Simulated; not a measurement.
**Geometry relaxation of W (part 2 of 2)**

W (slab, 6 atoms in the cell); DFT r2SCAN, scalar-relativistic, plane waves, PAW, no spin polarisation; cutoff 500 eV, 10×7×1 k-mesh, Gaussian smearing of 0.1 eV. The structure derives from an entry of the Crystallography Open Database. The input holds or restrains some coordinates. It belongs to a series of runs on one base structure; here: clean slab, lower half held.

Geometry of the input (Å; fractional positions):
```
2.8406  0.0000  0.0000
0.0000  4.0172  0.0000
0.0000  0.0000  24.1014
W  0.5000  0.5000  0.3527
W  0.0000  0.0000  0.4116
W  0.5000  0.5000  0.4705
W  0.0000  0.0000  0.5295
W  0.5000  0.5000  0.5884
W  0.0000  0.0000  0.6473
```

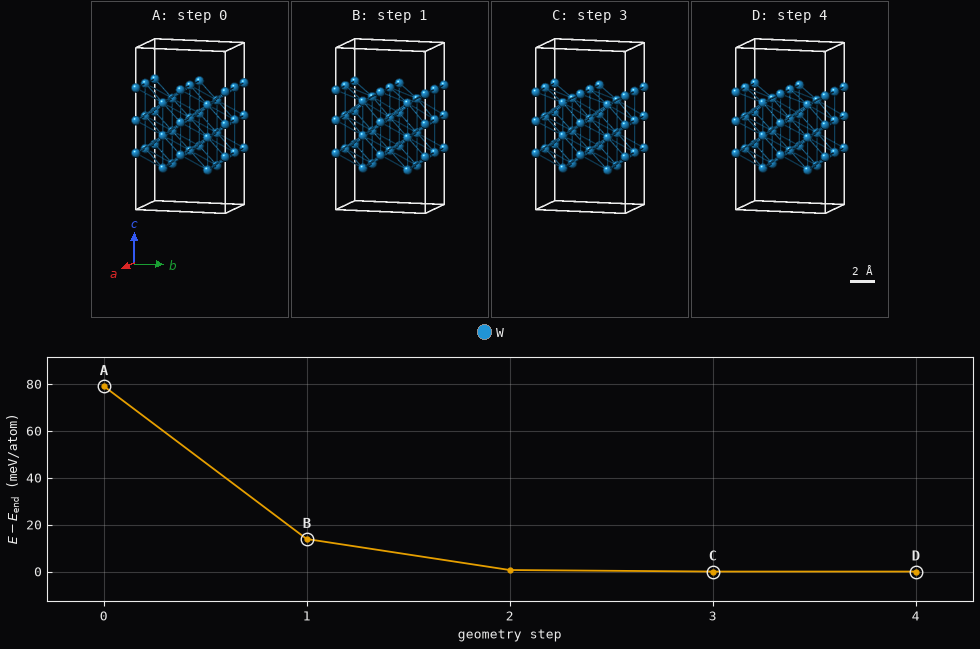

Figure 1. Frames of the restrained relaxation (ball-and-stick view of the 2 × 2 repeat of the cell, with the vacuum cut short, seen slightly off an axis) above the curves, on which the letters mark them (the first geometry is step 0 here and step 1 in the log).

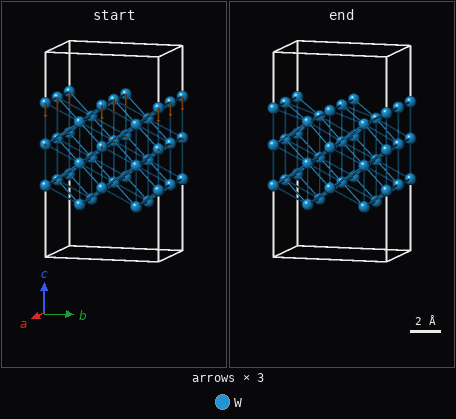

Figure 2. Before (left) and after (right) the restrained relaxation, at one scale (ball-and-stick view of the 2 × 2 repeat of the cell, with the vacuum cut short, seen slightly off an axis). The orange arrows give the displacements, magnified 3 times. The largest move is that of W6, 0.36 Å. The cell doesn't change. Among the contacts that change: W4–W6 2.841 → 2.531 Å, W5–W6 2.841 → 2.669 Å, W2–W4 2.841 → 2.786 Å, W4–W5 2.841 → 2.878 Å. After 4 geometry steps the energy has fallen by 79.1 meV per atom. The largest force component left free by the constraints goes from 2.2 to 0.011 eV/Å. (Atoms are counted from 1 in the order of the input.)

```
WARN: The output density's exchange-correlation potential varies sharply where the density is thin. Do not read a vacuum level from v_tot or v_xc, or from such a field of the output density. On a cell that repeats whose density bears no net charge and no dipole along the vacuum's axis use v_es (v_loc + v_h of the components); under efield.dipole_correction with no amplitude use v_es + v_field, which holds any external_charges[].barrier, or the levels of the report's work_function block, which leave it out; under a non-zero efield.amplitude the vacuum is tilted and has no level; on a cell that repeats and bears such a dipole with no correction it is tilted too, and efield.dipole_correction with no amplitude gives each side of its ramp a level where efield: is served; in a cell that repeats whose density bears a net charge (total_charge, or a fill off its count) it is curved and has none; of a slab under crystal.periodic whose density bears no net charge use v_es, which has a level on each side, short of where the two are joined; of another it falls or rises all the way out and has none; of a slab beside external_charges read slab_vacuum_level instead, which it has where they leave it neutral. The grid or the basis barely resolves most such structure, and the values can differ between equally converged runs; as a rule a tighter scf.convergence.dr2_threshold does not remove it. Where the density itself ripples (under the LDA too) a higher basis.ecutwfc lessens it. The files hold the spikes' plane waves up to the density's cutoff. Files: v_tot_of_output_density and the like, and their columns of v_z.tsv (output.write_potential); v_xc_of_output_density and the like, and their columns of v_comp_z.tsv (output.write_potential_components). Measured: with its Gaussian average of σ = 0.25 Å subtracted twice, the exchange-correlation potential is over 0.1 eV at 1135 of the grid points where the equally averaged density (valence and model cores) is under 1e-3 e/Å³, and 0.529 eV at the most among them, at an averaged density of 5.8e-9 e/Å³. The input density's (outcome.potential() and, of a run that writes arrays, v_tot and v_xc) is over 0.1 eV, so measured, at 96 points of its own thin density, 0.343 eV at the most. See output.write_potential in the manual, Limitations
SCF converged after 2 iterations
Free energy (F): -62376.045429 eV
Harris-Foulkes:  -62376.045430 eV  (|F-HF|=2.99e-8)
Internal energy: -62376.018141 eV  (E = F + TS)
E sigma→0 (E₀):  -62376.031785 eV
Entropy (-TS):   -0.027288 eV (-4.548 meV/atom)
Fermi energy:    4.961845 eV
Dipole field:    D = -0.006867 V/Å  (p = -0.010436 e·Å, saw-weighted, corrected)
Work function:   Φ+ = 4.3143 eV   Φ− = 4.1488 eV
Levels:          The Fermi level and band energies are counted from a zero that moves with the ramp; work functions are not
--- Per-component energies (eV) ---
  E_band       = -1999.552635
  E_kinetic    = 2694.897338
  E_local      = -101438.073731  (includes V_loc(G=0)·N_el)
  E_nonlocal   = 14.952546
  E_hartree    = 49498.458952
  E_xc         = -1486.163971
  E_vxc        = -1549.148766  (∫ρ·V_xc dr)
  E_paw        = -51559.953250  (= ΣΔE_a)
  E_vpaw       = -800.012244  (= ΣTr[D̂ρ^β])
  E_aug_tail   = -0.000283  (compensation charges beyond the density's cutoff)
  E_vtau       = 80.926659  (kinetic-family band-sum trace: ∫τ·v_τ [+ j·A + Jᵃ·Aᵃ] dr)
  E_efield     = 0.000036  (sawtooth field / dipole correction)
  E_vefield    = -0.038284  (∫n·V_field dr)
  E_ewald      = 39903.391914
  E_core_change = -3.527693  (= ΣΔE_core)
  E_smearing   = -0.027288  (= −TS)
  E_closure    = 0.000000  (closes the sum)
  Σ components = -62376.045429   (vs F -62376.045429, Δ=0.00e0)
--- Forces (eV/Å), atoms counted from 1 ---
  atom   1  W      0.00000000     0.00000000     2.10685861
  atom   2  W     -0.00000000     0.00000000    -1.98140550
  atom   3  W     -0.00000000     0.00000000    -0.12454709
  atom   4  W      0.00000000     0.00000000     0.01116823
  atom   5  W     -0.00000000     0.00000000    -0.00122630
  atom   6  W     -0.00000000     0.00000000    -0.01081007
  max |Σ_I F_I| component: 3.79e-5 eV/Å
--- Band table (eV; the first three rows and the last of 24) ---
  k-point 0: bands = ["-70.8139", "-70.6187", "-70.5666", "-70.4879", "-70.4201", "-70.3316", "-34.8235", "-34.7555", "-34.6892", "-34.5914", "-34.3839", "-34.3523", "-34.1196", "-34.0611", "-34.0193", "-34.0026", "-33.9961", "-33.8709", "-33.7499", "-33.6923", "-33.6154", "-33.6041", "-33.4705", "-33.4376", "-4.0920", "-2.4613", "-0.6785", "-0.4183", "0.2517", "0.4754", "1.1666", "1.9580", "2.4181", "2.5432", "3.0990", "3.6007", "3.8714", "4.0133", "4.0475", "4.5195", "4.5592", "4.9549", "5.2884", "5.3455", "5.6487", "5.9515", "6.2718", "6.4208", "6.8323", "7.3898", "7.7676"]
  k-point 1: bands = ["-70.8122", "-70.6164", "-70.5603", "-70.4862", "-70.4241", "-70.3398", "-34.8737", "-34.7646", "-34.6570", "-34.5791", "-34.4744", "-34.2241", "-34.1861", "-34.0409", "-33.9950", "-33.9837", "-33.9310", "-33.8633", "-33.7555", "-33.7288", "-33.6324", "-33.5888", "-33.4963", "-33.4754", "-3.7935", "-2.2687", "-0.5507", "-0.5090", "0.2863", "0.5742", "0.8060", "1.9590", "2.4838", "2.7503", "3.2927", "3.4518", "4.0503", "4.1302", "4.1738", "4.4113", "4.7200", "4.8917", "5.3426", "5.4010", "5.4946", "5.8724", "5.9011", "6.6134", "7.2207", "7.2704", "7.4868"]
  k-point 2: bands = ["-70.8084", "-70.6118", "-70.5425", "-70.4827", "-70.4324", "-70.3614", "-34.9568", "-34.7785", "-34.6462", "-34.5504", "-34.4885", "-34.2620", "-34.0868", "-33.9902", "-33.9433", "-33.9298", "-33.8942", "-33.8451", "-33.7659", "-33.7370", "-33.6786", "-33.6192", "-33.5667", "-33.5438", "-2.9567", "-1.7639", "-0.7099", "-0.3364", "0.1500", "0.2746", "0.9734", "2.1601", "2.6545", "2.9942", "3.2089", "3.5042", "4.1361", "4.1813", "4.5030", "4.5973", "4.7259", "4.8494", "4.8800", "5.5654", "5.5965", "5.7644", "5.8474", "6.3559", "6.5248", "6.9378", "7.2965"]
  k-point 23: bands = ["-70.7641", "-70.5666", "-70.4738", "-70.4456", "-70.3906", "-70.3473", "-34.8943", "-34.8631", "-34.7683", "-34.7654", "-34.6626", "-34.5392", "-34.5321", "-34.4785", "-34.1946", "-34.1673", "-34.1232", "-34.0209", "-33.8586", "-33.8430", "-33.8271", "-33.6533", "-33.6369", "-33.6287", "-0.5327", "-0.5038", "0.5364", "0.8610", "1.0201", "1.2268", "2.1149", "2.1874", "2.2944", "2.6263", "3.1582", "3.4170", "3.4805", "3.9377", "4.0681", "4.2471", "4.5508", "4.7538", "5.8310", "5.8383", "6.1967", "6.3922", "6.7603", "6.8540", "7.1805", "7.3094", "8.5779"]
--- Relaxed structure (5 steps of the walk, 5 accepted, 0 SCFs on fresh bases) ---
  F+E_penalty+E_count = -62376.04542947 eV   max|allowed force component| = 1.106e-2 eV/Å
  atoms:
    - { symbol: W, position: [0.49999999999999994, 0.49999999999999994, 0.3526767586999999] }
    - { symbol: W, position: [0.0, 0.0, 0.4116060552] }
    - { symbol: W, position: [0.49999999999999994, 0.49999999999999994, 0.4705353517] }
    - { symbol: W, position: [-3.1931584671611063e-18, 0.0, 0.5272047950643508] }
    - { symbol: W, position: [0.49999999999999994, 0.49999999999999994, 0.589214271611225] }
    - { symbol: W, position: [-2.135676136770096e-17, 0.0, 0.6322086935015957] }
```

### Trajectory as extended XYZ (Å, eV, eV/Å), 5 frames, from step=1 to step=5
```
6
Lattice="2.8406 0.0000 0.0000 0.0000 4.0172 0.0000 0.0000 0.0000 24.1014" Properties=species:S:1:pos:R:3:forces:R:3 step=1 energy=-62375.57089
W     1.4203    2.0086    8.5000    0.0000   0.0000   2.1922
W     0.0000    0.0000    9.9203    0.0000   0.0000  -1.9468
W     1.4203    2.0086   11.3406    0.0000   0.0000  -0.2882
W     0.0000    0.0000   12.7608    0.0000   0.0000   0.2881
W     1.4203    2.0086   14.1811    0.0000   0.0000   1.9468
W     0.0000    0.0000   15.6014    0.0000   0.0000  -2.1922
6
Lattice="2.8406 0.0000 0.0000 0.0000 4.0172 0.0000 0.0000 0.0000 24.1014" Properties=species:S:1:pos:R:3:forces:R:3 step=2 energy=-62375.96211
W     1.4203    2.0086    8.5000    0.0000   0.0000   2.0607
W     0.0000    0.0000    9.9203    0.0000   0.0000  -1.6239
W     1.4203    2.0086   11.3406    0.0000   0.0000   0.4199
W     0.0000    0.0000   12.7835    0.0000   0.0000   0.2323
W     1.4203    2.0086   14.3322    0.0000   0.0000  -0.4198
W     0.0000    0.0000   15.4064    0.0000   0.0000  -0.6703
6
Lattice="2.8406 0.0000 0.0000 0.0000 4.0172 0.0000 0.0000 0.0000 24.1014" Properties=species:S:1:pos:R:3:forces:R:3 step=3 energy=-62376.04148
W     1.4203    2.0086    8.5000    0.0000   0.0000   2.0896
W     0.0000    0.0000    9.9203    0.0000   0.0000  -1.9780
W     1.4203    2.0086   11.3406    0.0000   0.0000  -0.1241
W     0.0000    0.0000   12.7059    0.0000   0.0000  -0.2253
W     1.4203    2.0086   14.1979    0.0000   0.0000  -0.1009
W     0.0000    0.0000   15.2111    0.0000   0.0000   0.3363
6
Lattice="2.8406 0.0000 0.0000 0.0000 4.0172 0.0000 0.0000 0.0000 24.1014" Properties=species:S:1:pos:R:3:forces:R:3 step=4 energy=-62376.04542
W     1.4203    2.0086    8.5000    0.0000   0.0000   2.1068
W     0.0000    0.0000    9.9203    0.0000   0.0000  -1.9814
W     1.4203    2.0086   11.3406    0.0000   0.0000  -0.1245
W     0.0000    0.0000   12.7064    0.0000   0.0000   0.0118
W     1.4203    2.0086   14.2009    0.0000   0.0000  -0.0012
W     0.0000    0.0000   15.2371    0.0000   0.0000  -0.0117
6
Lattice="2.8406 0.0000 0.0000 0.0000 4.0172 0.0000 0.0000 0.0000 24.1014" Properties=species:S:1:pos:R:3:forces:R:3 step=5 energy=-62376.04543
W     1.4203    2.0086    8.5000    0.0000   0.0000   2.1068
W     0.0000    0.0000    9.9203    0.0000   0.0000  -1.9813
W     1.4203    2.0086   11.3406    0.0000   0.0000  -0.1245
W     0.0000    0.0000   12.7064    0.0000   0.0000   0.0111
W     1.4203    2.0086   14.2009    0.0000   0.0000  -0.0013
W     0.0000    0.0000   15.2371    0.0000   0.0000  -0.0107
```

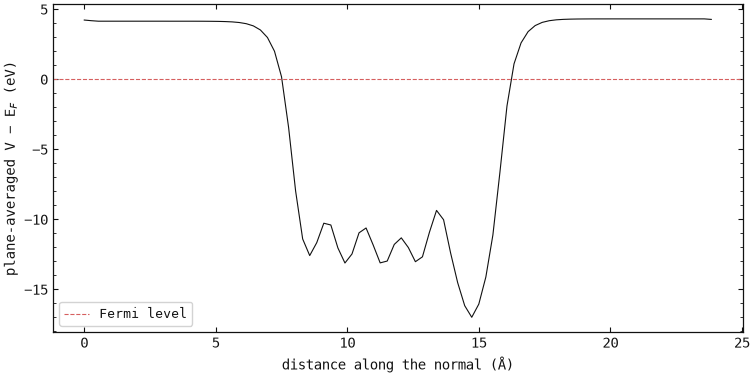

Figure 3. Plane average of the electrostatic potential energy of an electron across the cell, from the Fermi level. The vacuum level lies 4.31 eV above the Fermi level on the upper side and 4.15 eV on the lower.

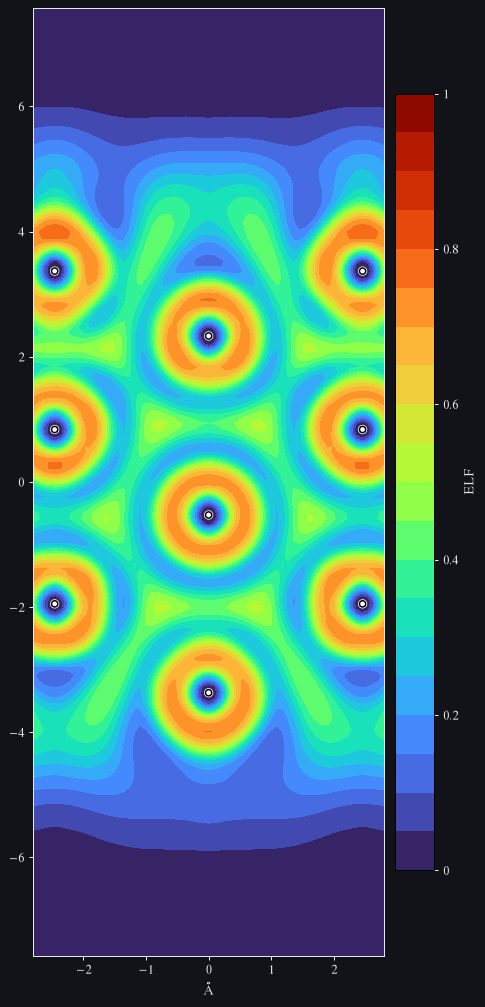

Figure 4. ELF on the (11̄0) plane of the calculation cell, a cut from vacuum to vacuum. Circles mark the nuclei in the plane (W). The section cuts through W sites. W–W (2.67 Å): the ELF is about 0.40 at the midpoint (nearly free electrons, as in a simple metal). W–W (2.79 Å): the ELF is about 0.35 at the midpoint, which marks nearly free electrons, as in a simple metal. W–W (2.84 Å): the ELF is about 0.40 at the midpoint, as expected for nearly free electrons, as in a simple metal. The strong features right at W lie inside the PAW spheres (semicore, d or f shells) and say nothing about bonding. The plotted fields are those of the smooth pseudo-waves, so they aren't physical inside the PAW spheres.

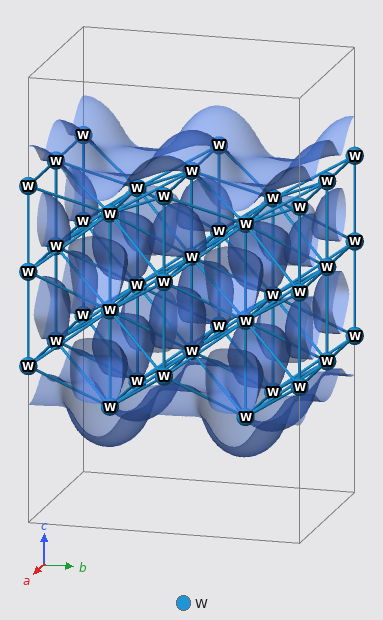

Figure 5. Isosurface of the valence electron density at 0.3 e/Å³ (blue), seen slightly off an axis. Sticks mark near contacts. At this value the density is joined into sheets; it holds about 90 % of the electrons treated as valence (semicore included). On the grid the lowest density along these lines, outside the cores, is 0.65 e/Å³ (W–W, 2.53 Å), 0.47 e/Å³ (W–W, 2.67 Å), 0.37 e/Å³ (W–W, 2.79 Å) and 0.37 e/Å³ (W–W, 2.84 Å).

### Summary

- outcome: converged under the restraints of the input
- electrons treated: 84
- free energy: −62376.0454 eV
- work function, top face: 4.31 eV
- work function, bottom face: 4.15 eV
- Fermi energy: 4.962 eV
- gap on the k-point mesh: none (metallic)
- final volume: 275.02 Å³
- work function (upper face): 4.31 eV
- largest force (length of the vector) at the end, held atoms and coordinates included: 2.107 eV/Å
- wall time: 3.4 min (CPU time 6.8 min)
- peak memory: 1.2 GiB

### Notes

Warnings of the run: the exchange-correlation potential is rough where the density is thin. Spin–orbit coupling is left out, which matters for W.
